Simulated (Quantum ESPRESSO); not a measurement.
**A series of single points on AlNi**

System: AlNi (Pm-3m, 2 atoms in the cell).
Method: Kohn-Sham DFT of a periodic cell, PBEsol, GBRV 1.5 PBEsol, spin-polarised (Quantum ESPRESSO 7.5).

The 7 runs differ only in the geometry, by an even scaling of the cell at fixed fractional positions. The structure derives from an entry of the Crystallography Open Database.

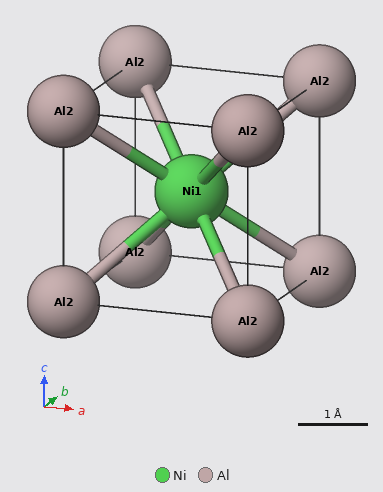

Figure 1. The structure of run 4 (ball-and-stick view of the cell of the calculation, seen slightly off an axis; atoms are numbered from 1 in the order of the input). An atom can appear more than once, as a periodic image.

**Input of run 4**
```
&CONTROL
  calculation = 'scf'
  prefix = 'pwscf'
  outdir = './tmp'
  pseudo_dir = './pseudo'
  tprnfor = .true.
  tstress = .true.
  disk_io = 'low'
/
&SYSTEM
  ibrav = 0
  nat = 2
  ntyp = 2
  ecutwfc = 45
  ecutrho = 360
  nbnd = 20
  occupations = 'smearing'
  smearing = 'fd'
  degauss = 0.00367493
  nspin = 2
  starting_magnetization(1) = 0.0556
  starting_magnetization(2) = 0
/
&ELECTRONS
  conv_thr = 4d-10
  electron_maxstep = 120
  mixing_beta = 0.3
/
ATOMIC_SPECIES
Ni    58.6934 ni_pbesol_v1.4.uspp.F.UPF
Al    26.9815 al_pbesol_v1.uspp.F.UPF
CELL_PARAMETERS angstrom
   2.8810000000    0.0000000000    0.0000000000
   0.0000000000    2.8810000000    0.0000000000
   0.0000000000    0.0000000000    2.8810000000
ATOMIC_POSITIONS crystal
Ni     0.5000000000    0.5000000000    0.5000000000
Al     0.0000000000    0.0000000000    0.0000000000
K_POINTS automatic
9 9 9 0 0 0
```

**File pp_density.in of run 4**
```
&INPUTPP
  prefix = 'pwscf'
  outdir = './tmp'
  filplot = 'density.dat'
  plot_num = 0
/
&PLOT
  nfile = 1
  filepp(1) = 'density.dat'
  iflag = 3
  output_format = 6
  fileout = 'density.cube'
/
```

**File pp_potential.in of run 4**
```
&INPUTPP
  prefix = 'pwscf'
  outdir = './tmp'
  filplot = 'potential.dat'
  plot_num = 11
/
&PLOT
  nfile = 1
  filepp(1) = 'potential.dat'
  iflag = 3
  output_format = 6
  fileout = 'potential.cube'
/
```

**File pp_spin.in of run 4**
```
&INPUTPP
  prefix = 'pwscf'
  outdir = './tmp'
  filplot = 'spin.dat'
  plot_num = 6
/
&PLOT
  nfile = 1
  filepp(1) = 'spin.dat'
  iflag = 3
  output_format = 6
  fileout = 'spin.cube'
/
```

Command:
```bash
OMP_NUM_THREADS=1 mpirun -n 2 pw.x -nk 2 -in pw.in > pw.out
OMP_NUM_THREADS=1 mpirun -n 1 pp.x -in pp_density.in > pp_density.out
OMP_NUM_THREADS=1 mpirun -n 1 pp.x -in pp_potential.in > pp_potential.out
OMP_NUM_THREADS=1 mpirun -n 1 pp.x -in pp_spin.in > pp_spin.out
```

Run 3 has the same physical settings and fractional positions; its lattice vectors (Å) are:
```
   2.861664    0.000000    0.000000
   0.000000    2.861664    0.000000
   0.000000    0.000000    2.861664
```

**Results, with one run withheld**

```csv
run,volume per atom (Å³),"free energy per atom, from the lowest run given (meV)",pressure (GPa)
1,11.239,9.51,7.88
2,11.478,0.64,3.78
3,11.717,?,?
4,11.956,0.00,−3.40
5,12.196,7.08,−6.37
6,12.435,18.44,−9.06
7,12.674,33.61,−11.52
```

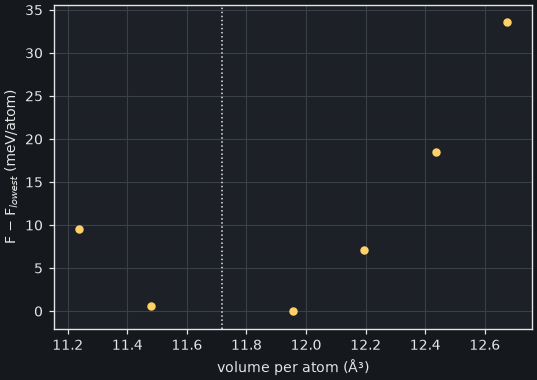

Figure 2. Free energy per atom of the runs given; the dotted line marks run 3.

Estimate the energy of run 3 from the others.

A cubic polynomial in V^(−2/3) (the Birch–Murnaghan form), fitted to the 6 runs given, misses them by at most 0.01 meV per atom. With x = V^(−2/3) − 0.19102 Å⁻², it reads F = 0.44707 − 2049.5 x + 3.7711e+05 x² + 2.8615e+05 x³ (meV per atom). At run 3 it gives −2.33 meV per atom, and the run itself gives −2.34. The slope of the fit gives a pressure −dF/dV of 0.16 GPa there, and the run prints −0.04 GPa. The two needn't agree exactly: the fit is approximate, and the printed stress carries an error of its own. The fit has its minimum at 11.728 Å³ per atom, where V d²F/dV² gives 173 GPa: the bulk modulus at this level, since symmetry fixes the shape and the positions.

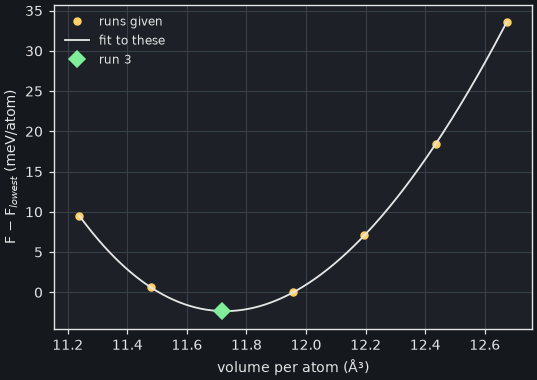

Figure 3. The fit and the withheld run.

**Some lines of the output (run 3)**
```
[...]
     total energy              =    -349.84563776 Ry
     total energy              =    -349.84798131 Ry
     total energy              =    -349.84838941 Ry
     total energy              =    -349.84827938 Ry
     total energy              =    -349.84825297 Ry
     total energy              =    -349.84826975 Ry
     total energy              =    -349.84827046 Ry
     total energy              =    -349.84827004 Ry
     total energy              =    -349.84827024 Ry
     the Fermi energy is    14.0380 ev
!    total energy              =    -349.84827024 Ry
     The total energy is F=E-TS. E is the sum of the following terms:
     Computing stress (Cartesian axis) and pressure
          total   stress  (Ry/bohr**3)                   (kbar)     P=       -0.39
```

Time and hardware: 7 timed runs behind this (PBEsol single point; inputs of 2 atoms) needed 11 to 15 s of wall time each (median 13 s), on 2 MPI ranks of Arm Neoverse V2. The hosts were shared, so the times are rough.
